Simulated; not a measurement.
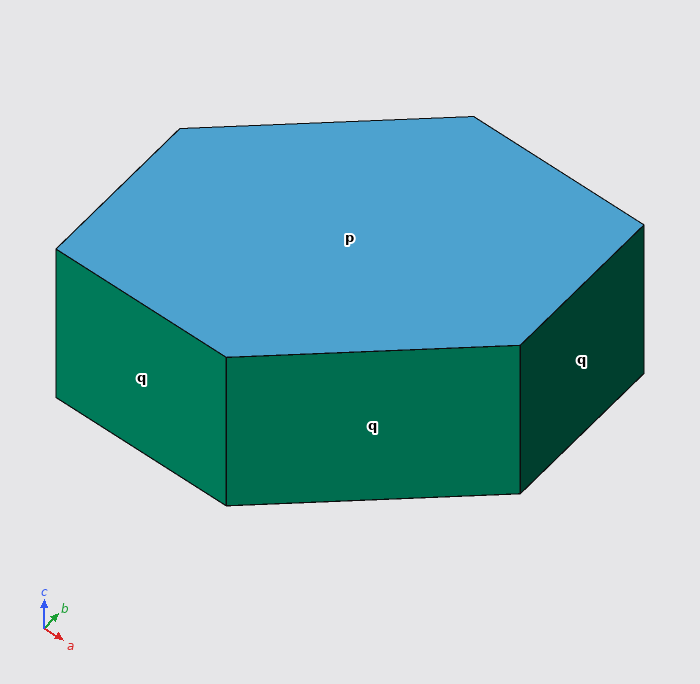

Crystal habit computed by the BFDH rule (growth rate of a face proportional to 1/d, systematic absences taken into account). This is a geometric estimate, not an energy calculation. Faces of one form share a colour. Cell of BN: space group P-6m2 (No. 187), a = 2.510 Å, b = 2.510 Å, c = 6.690 Å, α = 90.00°, β = 90.00°, γ = 120.00°. Source: a calculation's input that goes back to an entry of the Crystallography Open Database (an earlier step may have relaxed or displaced it). Forms under 0.4 % of the area are left out. Forms are taken in the Laue class: a face and its opposite count as one form.

### Give the Miller indices of each colour.

blue (p): {001} (d = 6.69 Å, 61 % of the area); teal (q): {100} (d = 2.17 Å, 39 % of the area).

Time and hardware: the PBE+D3(BJ) single point behind this (4 atoms in its input) took 1.1 s of wall time on one thread (processor not recorded). The program was a development build.
